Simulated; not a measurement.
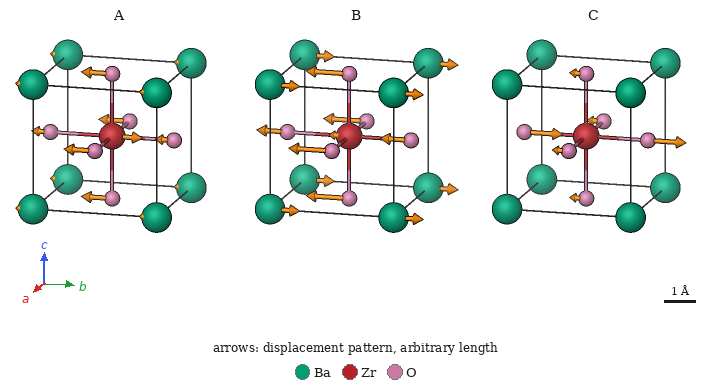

Three optical modes of a crystal of BaZrO3 at the zone centre, in no order (one member of each degenerate set). The orange arrows are the displacements of the atoms (eigenvector over the root of the mass), of arbitrary overall length and sign. A ball-and-stick model of the cell of the calculation, seen slightly off an axis. Only the shorter bonds are drawn.

Theory: DFT PBE, scalar-relativistic, plane waves, PAW. (plane-wave cutoff 420 eV; k-point mesh 6 × 6 × 6; occupations fixed; no spin polarisation)

Frequencies are those without the non-analytic (LO–TO) term.

Order them from the lowest to the highest frequency (imaginary ones first).

B (86 cm⁻¹), A (181 cm⁻¹), C (472 cm⁻¹). B, T₁u: All motion is along b; the kinetic energy is shared as O 49 %, Ba 42 %, Zr 9 %. A, T₁u: All motion is along b; the kinetic energy is shared as Zr 57 %, O 35 %, Ba 8 %. C, T₁u: The Ba and Zr atoms hardly move; all motion is along b; it stretches short O–Zr bonds (2.11 Å); the kinetic energy is shared as O 99 %, Zr 1 %.

The PBE phonon run behind this needed 59 s of wall time on 2 threads of Intel Xeon Platinum 8259CL (Skylake/Cascade Lake), with a peak memory of 1 GiB. The host was shared, so the time is rough. The program was a development build.
